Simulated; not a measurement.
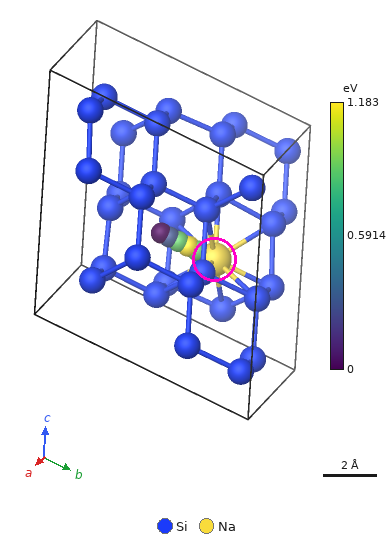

NEB run on a defect cell of composition NaSi$_{32}$ (cell charge +1) (33 atoms in the cell). Images are numbered from 0 (start) to 6 (end). The start is drawn whole; smaller spheres mark the moving atoms (Na) in the later images, joined by lines and coloured by the energy of the image relative to the start. Style: ball-and-stick. Shown: the simulation cell (origin moved), slightly off an axis. The moving atom is ringed, with any periodic copies. Bonds to atoms that aren't drawn are left out.

The calculation used DFT PBE, scalar-relativistic, plane waves, PAW. Run with plane-wave cutoff 420 eV; k-point mesh 2 × 2 × 2; Gaussian smearing 0.02 eV; 5 movable images; climbing image.

> Describe the path and its energy.

The Na atom travels furthest, 2.37 Å from end to end, along −b, on a straight line. At the highest image its nearest neighbour (Si) is 2.46 Å away, against 2.52 Å at the start, and the surrounding atoms stand up to 0.10 Å off the mean of their end positions. The barrier is about 1.18 eV in both directions, with image 3 at the top; the ends have the same energy. The band is converged.

Limits of the set-up: the cell is charged, on a uniform background, and energies carry no finite-size correction.

Cost: 2.7 min on 8 threads of AMD EPYC 7R43 64-Core Processor (Zen 3), on a shared host, peak memory 3.9 GiB.
